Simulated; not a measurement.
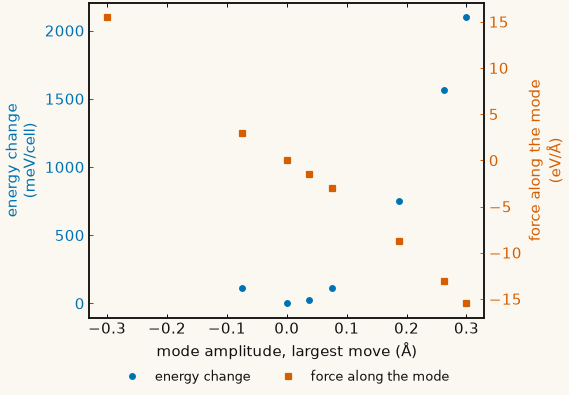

The plot gives the computed energy change and force along the mode against mode amplitude for Rh, space group Fm-3m (No. 225).

Starting cell:
```yaml
crystal:
  lattice:
    - [0.00000, -1.90155, -1.90155]
    - [0.00000, 1.90155, -1.90155]
    - [3.80310, 0.00000, 0.00000]
  atoms:
    - { symbol: Rh, position: [0.50000, 0.50000, 0.50000] }
    - { symbol: Rh, position: [0.00000, 0.00000, 0.00000] }
```

Displacement pattern for amplitude 1 (x, y, z for each atom, in the order of the cell):
| atom | x | y | z |
| --- | --- | --- | --- |
| Rh1 | 1.00 | 0.00 | 0.00 |
| Rh2 | −1.00 | 0.00 | 0.00 |

Computed with an electronic-structure code: a normal mode of the cell frozen into a crystal at growing amplitude, by plane-wave density functional theory with PAW datasets, free energies less that of the undisturbed cell; scalar-relativistic. Level: PBEsol, no spin polarisation.

| setting | value |
| --- | --- |
| wave cutoff | 420 eV |
| k mesh | 18×18×12 |
| occupations | Gaussian |
| smearing width | 0.15 eV |
| k shift | (0, 0, 0) (mesh steps) |
| start | as given |

The points at mode amplitude −0.225, −0.075, 0.15 and 0.3 follow from computed ones by symmetry.

The points at mode amplitude −0.2250 Å, −0.1500 Å, 0.1125 Å, 0.1500 Å and 0.2250 Å are left out of the plot. What values does the calculation give there?

| mode amplitude, largest move (Å) | energy change (meV/cell) | force along the mode (eV/Å) |
| --- | --- | --- |
| −0.2250 | 1116.7 | 10.9 |
| −0.1500 | 464.6 | 6.6 |
| 0.1125 | 253.9 | −4.7 |
| 0.1500 | 464.6 | −6.6 |
| 0.2250 | 1116.7 | −10.9 |

Keep in mind: reference crystal is not relaxed.

Timing: 9 of the runs behind this (PBEsol single point; inputs of 2 atoms) took 5.2 to 9.2 s of wall time each (median 7.3 s), on 2 threads of Arm Neoverse V1. Launch command: `dft run input.yaml --threads 2 --pin off --max-ram 5120MiB --backend cpu --events-out ev --progress --plain --runs-dir out`. The hosts were shared with other jobs. The program was a development build.
